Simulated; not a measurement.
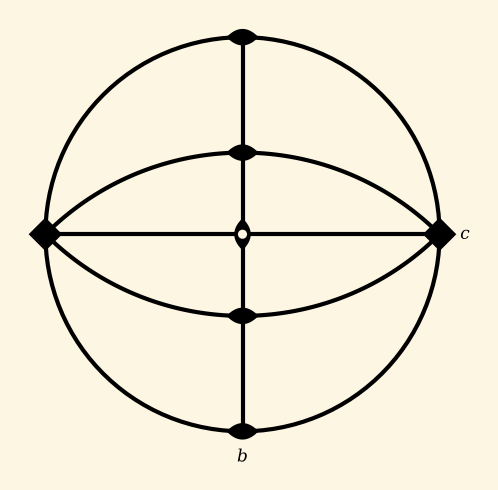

Stereographic projection: heavy lines are mirror planes (a heavy rim: a mirror in the plane of the page); lens, triangle, square and hexagon are 2-, 3-, 4- and 6-fold axes, a lens in an open square is −4, a triangle in an open hexagon −6; thin dashed diameters join the ends of axes that lie in the page; a small open circle marks inversion. The a axis points at the viewer. Computed from the symmetry operations of a computed or model structure of composition PbIF.

**Identify the point group and its elements.**

4/mmm (D4h), order 16, tetragonal system: one fourfold axis, four twofold axes, five mirror planes, an inversion centre.

**Which physical properties does it allow?**

It is centrosymmetric, so neither piezoelectric nor pyroelectric; it is not chiral.

Timing: the calculation behind this (6 atoms in its input) took 3.1 min of wall time on 2 threads (processor not recorded). The program was a development build.
